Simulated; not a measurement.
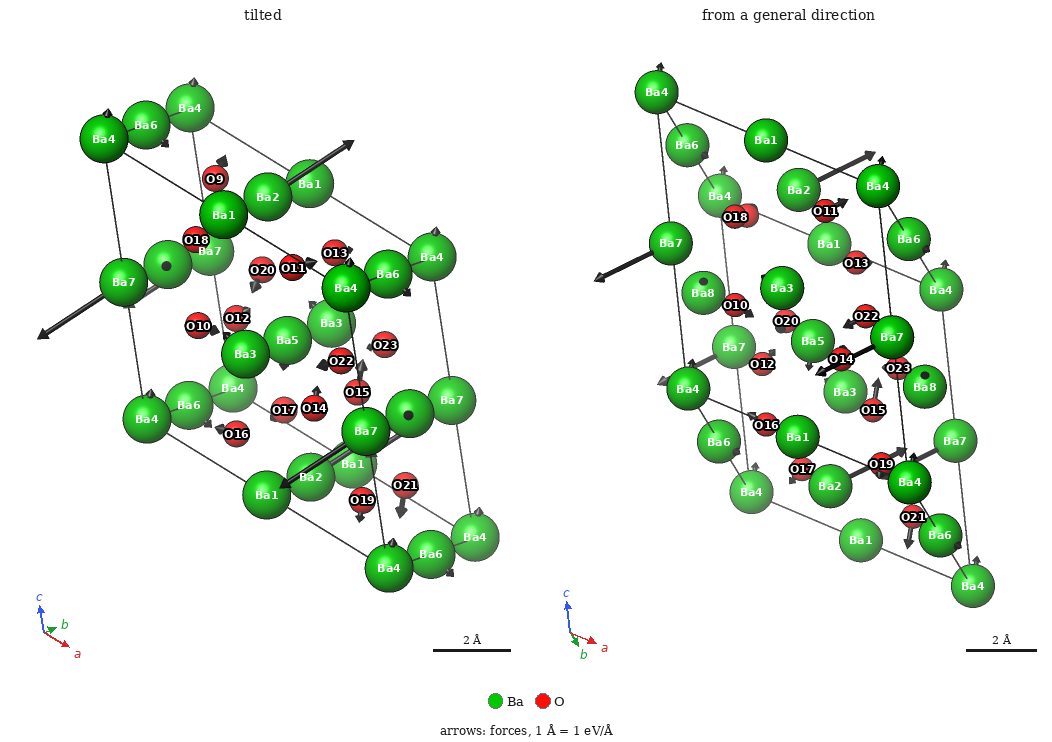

We look at a spheres-only model of the crystal slightly off an axis and from a general direction. The frame is the simulation cell; atoms at its boundary are shown with their periodic copies. The arrows are the computed forces on the atoms.

System: Ba8O15. The calculation used DFT PBEsol, scalar-relativistic, plane waves, PAW, with plane waves up to 420 eV, a 4×4×4 k-point grid, Gaussian smearing of 0.05 eV, no spin polarisation.

Question: Are the atoms in equilibrium?

Answer: No. The atoms still feel forces of up to about 2.1 eV/Å, far above a usual threshold of 0.01 to 0.03 eV/Å.

Question: Where is the maximum force, and how large is it?

Answer: Ba2 and Ba7, about 2.1 eV/Å.

Provenance: a structure as deposited in the Crystallography Open Database. Later steps of the study changed the cell or its atoms. It was run through an electronic-structure code as a DFT input.

Run time: the PBEsol single point behind this (23 atoms in its input) took 18 s (wall time) on 4 threads of Intel Xeon 6975P-C (Granite Rapids), with a peak memory of 1.7 GiB. The host was shared with other jobs. The program was a development build.
